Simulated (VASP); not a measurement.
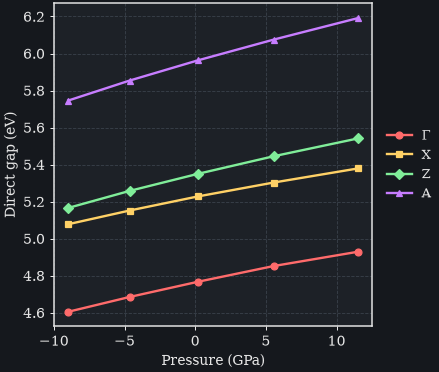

Direct gap at each named k point.

System: HfO₂, space group P4_2/nmc, 6 atoms in the cell. The cell is scaled at fixed shape and fractional positions. At 11.00 Å³/atom, a = 3.571 Å, c = 5.174 Å (tetragonal axes). Method: PBE with D3(BJ) dispersion, VASP PAW PBE potentials, release 64 (Hf_pv, O), no spin polarisation, no spin-orbit coupling, 8×8×4 k mesh, 520 eV cutoff, Gaussian smearing of 0.02 eV (VASP 6.6.1).

> How does each gap move from −9.0 GPa to 11.5 GPa?

Γ rises by 0.33 eV, X rises by 0.30 eV, Z rises by 0.37 eV and A rises by 0.44 eV.

> What are the pressure coefficients?

Straight lines through the points have slopes of +16 at Γ, +15 at X, +18 at Z and +22 at A (meV per GPa).

The values:
| pressure | Γ (eV) | X (eV) | Z (eV) | A (eV) | volume (Å³/atom) |
| --- | --- | --- | --- | --- | --- |
| −9.0 GPa | 4.60 | 5.08 | 5.17 | 5.75 | 11.44 |
| −4.6 GPa | 4.68 | 5.15 | 5.26 | 5.85 | 11.22 |
| 0.2 GPa | 4.77 | 5.23 | 5.35 | 5.96 | 11.00 |
| 5.5 GPa | 4.85 | 5.30 | 5.45 | 6.07 | 10.78 |
| 11.5 GPa | 4.93 | 5.38 | 5.54 | 6.19 | 10.56 |

The smallest gap over all k points computed is 4.53, 4.61, 4.69, 4.77 and 4.83 eV in turn; it lies up to 0.10 eV under the lowest value plotted. Spin-orbit coupling is left out, which matters for Hf. LDA, GGA and most meta-GGA functionals understate gaps. The usual form of HfO2 is monoclinic.

Cost: 5 timed runs behind this (PBE+D3(BJ) equation of state; inputs of 6 atoms) took 52 to 56 s of wall time each (median 55 s), on 2 MPI ranks of Intel Xeon Platinum 8259CL (Skylake/Cascade Lake). Launch command: `mpirun -np 2 vasp_std > vasp.out`. The hosts were shared, so the times are rough.
